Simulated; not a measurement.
## Geometry relaxation of TaN

System: TaN (6 atoms in the cell).
Method: DFT r2SCAN, scalar-relativistic, plane waves, PAW.

The structure derives from an entry of the Crystallography Open Database. The run did not end well. It belongs to a series of runs on one base structure; here: shear of c along a, cell held, atoms relaxed: +6.0 %. Figures and captions count atoms from 1; the log counts them from 0 in places.

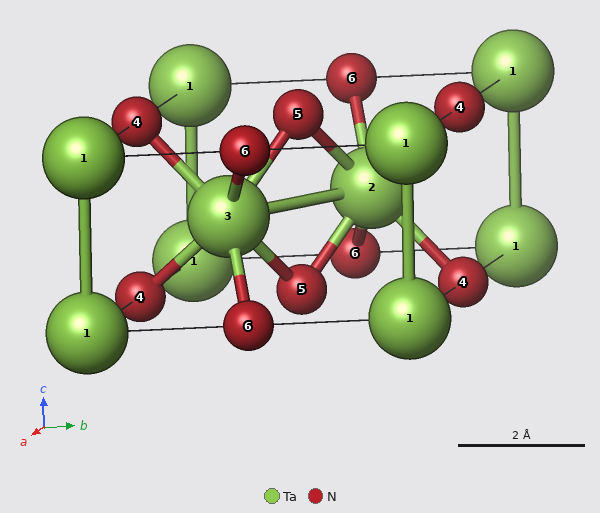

*The starting structure (ball-and-stick view of the cell of the calculation, seen slightly off an axis; atoms are numbered from 1 in the order of the input). An atom can appear more than once, as a periodic image.*

What the run reported:

| quantity | value |
| --- | --- |
| outcome | stopped at the time limit |
| space group (tolerance 0.01 Å) | C2/m (12) |
| final cell | a = 5.239 Å, b = 5.239 Å, c = 2.910 Å, α = 91.72°, β = 86.57°, γ = 120.00° |
| hardware | 1 thread of Intel Xeon @ 2.50GHz (Skylake/Cascade Lake), 189 GiB of memory available, shared host |
| wall time | 8.7 min |
| peak memory | 1.3 GiB |

What went wrong:

The run was cut off by its time limit, so the output is incomplete. Warnings of the run: the SCF threshold is looser than advised for the printed stress.

Input:
```yaml
crystal:
  lattice:
    - [5.2392842536, 0.0, 0.0]
    - [-2.6196421268, 4.5373532612, 0.0]
    - [0.1742866251, 0.0, 2.9047770842]
  atoms:
    - { symbol: Ta, position: [0.0, 0.0, 0.0] }
    - { symbol: Ta, position: [0.3334111854, 0.6668223709, 0.5] }
    - { symbol: Ta, position: [0.6665888146, 0.3331776291, 0.5] }
    - { symbol: "N", position: [0.5, 0.0, 0.0] }
    - { symbol: "N", position: [0.5, 0.5, 0.0] }
    - { symbol: "N", position: [0.0, 0.5, 0.0] }
basis:
  ecutwfc: 500
kpoints:
  mp_grid: { grid: [12, 12, 12] }
hamiltonian:
  xc: r2scan
scf:
  occupations: { method: gaussian, width: 0.1 }
output:
  forces: true
  stress: true
  eigenvalues: true
relax:
  adjacent_minimum: "off"
  f_tol: 0.008
  max_steps: 40
```

Launched with:
```bash
dft run input.yaml --threads 1 --pin off --max-ram 2560MiB --backend cpu --events-out ev --progress --plain --runs-dir out
```

The program's output:
```
Warning: output.stress: scf.convergence.dr2_threshold = 6.4e-8 eV (the default of a walk held to its f_tol) is looser than the 6e-10 eV advised for a printed stress (1e-10 eV for each atom of the cell: 6). What an SCF threshold leaves in a stress goes as its square root, and in the free energy as the threshold itself, and one threshold admits the most on a small cell: of the crystals measured, under no hybrid functional and no lock of the moments, on runs that ended without the residual-converged pass, on stresses that held no estimate of that error, the worst erred by over 100 MPa in a component at 1e-7 eV an atom and by under 5 at 1e-10. Every solve of this run answers to scf.convergence.dr2_threshold, and the tensor of one is reported: a single SCF on the reported geometry and on this run's grids (its basis.xc_grid and basis.ecutrho_ratio typed), with scf.convergence.dr2_threshold at 6e-10 eV or tighter, prints it and tightens no other solve. Else set scf.convergence.dr2_threshold to 6e-10 eV or tighter. The threshold is an SCF's pass mark: one that does not reach it within its budget of iterations ends unconverged, or closes short of it on a stop that the run arms, and scf.convergence.dr2_threshold's page says what that costs each kind of run
Engine: dft, x86_64-unknown-linux-gnu
Pseudopotentials: kind: paw
Pseudopotential: Ta, paw, valence charge 13, recommended cutoff 500 eV (meta_gga), Ta.paw
Pseudopotential: N, paw, valence charge 5, recommended cutoff 500 eV (meta_gga), N.paw
Functional definition: r2SCAN
  parameter k0 = 0.174
  parameter k1 = 0.065
  parameter a1 = 4.9479
  exchange = r2scan_x(k0 = k0, k1 = k1, a1 = a1)
  correlation = r2scan_c
Crystal: 6 atoms, lattice volume = 69.054 Å³
Basis set: ecut = 500 eV, 1767 PW (Γ), exchange–correlation on 160×160×96 points (64 copies of the dense FFT grid, shifted against one another)
Bands: 33, of which v1, the nominal top of the filled ones, is band 27 counted from 1 (26 counted from 0)
Symmetry: 4 space group operations
Space group: C2/m (ITA 12), of the structure as read, at distance tolerance 4.1e-5 Å
k-points: 476 of 1728
Non-local potential: Ta, projectors of the file, l = 0: 3, l = 1: 2, l = 2: 2, l = 3: 1
Non-local potential: N, projectors of the file, l = 0: 2, l = 1: 2, l = 2: 1
PAW form: soft (Blöchl's): semilocal exchange-correlation on the pseudo side does not see the compensation charge
PAW frozen core: Ta, regenerated for the run's functional (the file was generated under x = pbe(κ = 0.804, μ = 0.2195149727645171), c = pbe(β = 0.06672455060314922))
PAW frozen core: N, regenerated for the run's functional (the file was generated under x = pbe(κ = 0.804, μ = 0.2195149727645171), c = pbe(β = 0.06672455060314922))
PAW one-centre angular grid: Ta, 590 points (default); XC on 160 Gauss nodes
PAW one-centre angular grid: N, 302 points (default); XC on 160 Gauss nodes
Initial density: superposition of atomic densities (neutral atoms: chi_scale 0, normalization atom), corrected by the library's trained network
Initial wavefunctions: pseudopotential atomic-orbital guess
Functional: x = r2scan, c = r2scan; τ floored in thin density (d = 2e-4 eV/Å³)
SCF iter   1: F=—  HF=-30992.338381 eV  |F-HF|=—  |Δ(HF+E_count)|=         —  Δρ=1.38e-2  dr2=1.69e-1  dr2_τ=4.64e-1  ethr=1.77e-3  ⟨swp⟩=5.6  Hψ=64755  notcnv=0
preconditioner: auto → Kerker (q_TF=auto, 2.619 Å⁻¹)  [metal: Δε(μ)=0.018 eV  Ē_g=9.837 eV  σ=0.100 eV  W_gap=0.10  n_scr=22 (ndim 8)  ℏωp=24.5 eV  f_vac=0.000  D(μ)=0.67/eV (n_scr^D=0)]
SCF iter   2: F=—  HF=-30992.519967 eV  |F-HF|=—  |Δ(HF+E_count)|=   1.82e-1  Δρ=8.14e-3  dr2=4.06e-2  dr2_τ=3.45e-3  ethr=3.12e-4  ⟨swp⟩=2.0  Hψ=28887  notcnv=0  defer=652
SCF iter   3: F=—  HF=-30992.524075 eV  |F-HF|=—  |Δ(HF+E_count)|=   4.11e-3  Δρ=2.32e-3  dr2=3.92e-3  dr2_τ=6.21e-4  ethr=7.51e-5  ⟨swp⟩=2.0  Hψ=21371  notcnv=0  defer=652
SCF iter   4: F=—  HF=-30992.524142 eV  |F-HF|=—  |Δ(HF+E_count)|=   6.74e-5  Δρ=9.86e-4  dr2=6.61e-4  dr2_τ=1.80e-4  ethr=7.26e-6  ⟨swp⟩=2.0  Hψ=22195  notcnv=0  defer=652
SCF iter   5: F=—  HF=-30992.524145 eV  |F-HF|=—  |Δ(HF+E_count)|=   2.49e-6  Δρ=2.59e-4  dr2=4.64e-5  dr2_τ=2.09e-6  ethr=1.22e-6  ⟨swp⟩=2.0  Hψ=22757  notcnv=0  defer=651
SCF iter   6: F=—  HF=-30992.524154 eV  |F-HF|=—  |Δ(HF+E_count)|=   9.40e-6  Δρ=5.13e-5  dr2=2.41e-6  dr2_τ=1.76e-7  ethr=8.60e-8  ⟨swp⟩=2.0  Hψ=23490  notcnv=0  defer=651
SCF iter   7: F=-30992.524155 eV  HF=-30992.524155 eV  |F-HF|=1.84e-8  |Δ(HF+E_count)|=   1.68e-7  Δρ=9.18e-6  dr2=4.13e-8  dr2_τ=5.43e-9  ethr=2.96e-9  ⟨swp⟩=10.8  Hψ=68084  notcnv=0
SCF 1 converged in 7 iterations: F = -30992.524155 eV  dr2 = 4.13e-8
  greatest PAW one-centre occupation: 0.998 electrons in one spin orbital (limit 2), on the Ta atom at site 2 (counted from 0), in its partial waves of l = 0
relax step   1: F+E_penalty+E_count = -30992.52415455 eV  Δ(F+E_penalty+E_count) = +0.000e0 eV  max|allowed force component| = 1.562e-1 eV/Å  Δτ_max = 0.0000 Å  (7 SCF iters, dr2 threshold 1.60e-6 eV, accepted)
Initial density: handed on by an earlier stage of this run
Initial wavefunctions: those handed on with the density
iter 1 solved again at ethr=9.56e-7 eV; its pass at ethr=3.10e-3 eV (dr2=5.17e-4 eV) is discarded
SCF iter   1: F=—  HF=-30992.523147 eV  |F-HF|=—  |Δ(HF+E_count)|=         —  Δρ=7.79e-4  dr2=4.61e-4  dr2_τ=4.70e-3  ethr=9.56e-7  ⟨swp⟩=2.0  Hψ=47398  notcnv=0  defer=10
preconditioner: auto → Kerker (q_TF=auto, 2.619 Å⁻¹)  [metal: Δε(μ)=0.007 eV  Ē_g=9.754 eV  σ=0.100 eV  W_gap=0.04  n_scr=22 (ndim 8)  ℏωp=24.5 eV  f_vac=0.000  D(μ)=0.60/eV (n_scr^D=0)]
SCF iter   2: F=—  HF=-30992.524793 eV  |F-HF|=—  |Δ(HF+E_count)|=   1.65e-3  Δρ=3.76e-4  dr2=9.50e-5  dr2_τ=4.87e-6  ethr=8.54e-7  ⟨swp⟩=2.0  Hψ=26473  notcnv=0  defer=10
SCF iter   3: F=—  HF=-30992.524792 eV  |F-HF|=—  |Δ(HF+E_count)|=   1.31e-6  Δρ=1.25e-4  dr2=1.05e-5  dr2_τ=1.00e-6  ethr=1.76e-7  ⟨swp⟩=2.0  Hψ=21323  notcnv=0  defer=10
SCF iter   4: F=—  HF=-30992.524791 eV  |F-HF|=—  |Δ(HF+E_count)|=   1.43e-6  Δρ=4.69e-5  dr2=3.85e-6  dr2_τ=2.30e-7  ethr=1.94e-8  ⟨swp⟩=2.0  Hψ=21943  notcnv=0  defer=10
SCF iter   5: F=-30992.524790 eV  HF=-30992.524790 eV  |F-HF|=1.17e-7  |Δ(HF+E_count)|=   4.34e-7  Δρ=2.29e-5  dr2=4.01e-7  dr2_τ=2.01e-8  ethr=2.83e-9  ⟨swp⟩=9.8  Hψ=70670  notcnv=0
SCF 2 converged in 5 iterations: F = -30992.524790 eV  dr2 = 4.01e-7
relax step   2: F+E_penalty+E_count = -30992.52479017 eV  Δ(F+E_penalty+E_count) = -6.356e-4 eV  max|allowed force component| = 3.865e-2 eV/Å  Δτ_max = 0.0054 Å  (5 SCF iters, dr2 threshold 1.53e-6 eV, accepted)
SCF iter   1: F=—  HF=-30992.524762 eV  |F-HF|=—  |Δ(HF+E_count)|=         —  Δρ=1.68e-4  dr2=1.78e-5  dr2_τ=1.85e-4  ethr=3.33e-7  ⟨swp⟩=2.0  Hψ=30402  notcnv=0
preconditioner: auto → Kerker (q_TF=auto, 2.619 Å⁻¹)  [metal: Δε(μ)=0.003 eV  Ē_g=9.754 eV  σ=0.100 eV  W_gap=0.02  n_scr=22 (ndim 8)  ℏωp=24.5 eV  f_vac=0.000  D(μ)=0.60/eV (n_scr^D=0)]
SCF iter   2: F=—  HF=-30992.524832 eV  |F-HF|=—  |Δ(HF+E_count)|=   7.01e-5  Δρ=7.99e-5  dr2=3.08e-6  dr2_τ=2.49e-7  ethr=3.29e-8  ⟨swp⟩=2.0  Hψ=30461  notcnv=0
SCF iter   3: F=—  HF=-30992.524832 eV  |F-HF|=—  |Δ(HF+E_count)|=   1.76e-7  Δρ=2.29e-5  dr2=2.27e-7  dr2_τ=4.19e-8  ethr=5.69e-9  ⟨swp⟩=2.0  Hψ=21536  notcnv=0
```

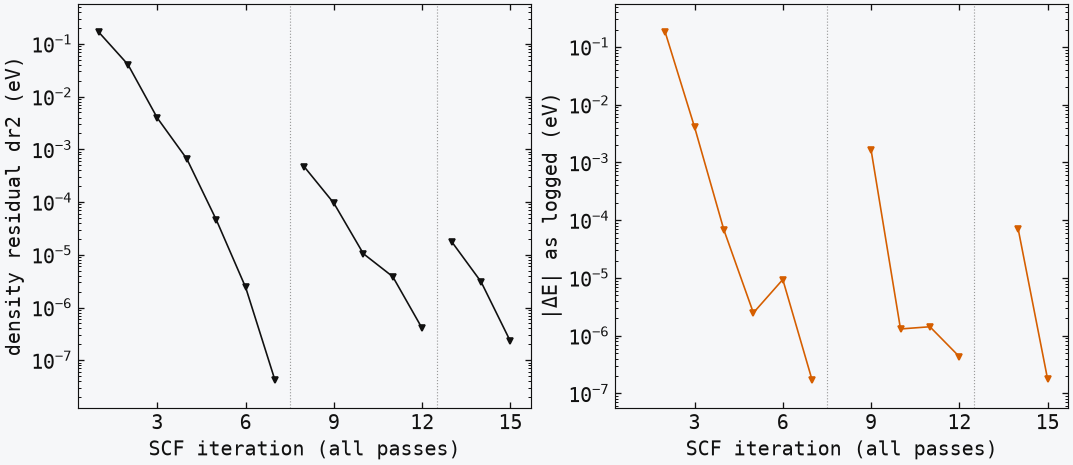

*Convergence of the self-consistent field: density residual dr2 and size of the energy change against the SCF iteration. Dotted lines part the SCF passes that the log prints in full.*

Trajectory as extended XYZ (Å, eV, eV/Å), 2 frames, from step=1 to step=2:
```
6
Lattice="5.2393 0.0000 0.0000 -2.6196 4.5374 0.0000 0.1743 0.0000 2.9048" Properties=species:S:1:pos:R:3:forces:R:3 step=1 energy=-30992.52415
Ta    0.0000    0.0000    0.0000    0.0000   0.0000   0.0000
Ta    0.0871    3.0256    1.4524    0.0000   0.1562   0.0000
Ta    2.7068    1.5117    1.4524    0.0000  -0.1562   0.0000
N     2.6196    0.0000    0.0000    0.0000   0.0000   0.0000
N     1.3098    2.2687    0.0000    0.0000   0.0000   0.0000
N    -1.3098    2.2687    0.0000    0.0000   0.0000   0.0000
6
Lattice="5.2393 0.0000 0.0000 -2.6196 4.5374 0.0000 0.1743 0.0000 2.9048" Properties=species:S:1:pos:R:3:forces:R:3 step=2 energy=-30992.52479
Ta    0.0000    0.0000    0.0000    0.0000   0.0000   0.0000
Ta    0.0871    3.0310    1.4524    0.0000  -0.0387   0.0000
Ta    2.7068    1.5063    1.4524    0.0000   0.0387   0.0000
N     2.6196    0.0000    0.0000    0.0000   0.0000   0.0000
N     1.3098    2.2687    0.0000    0.0000   0.0000   0.0000
N    -1.3098    2.2687    0.0000    0.0000   0.0000   0.0000
```
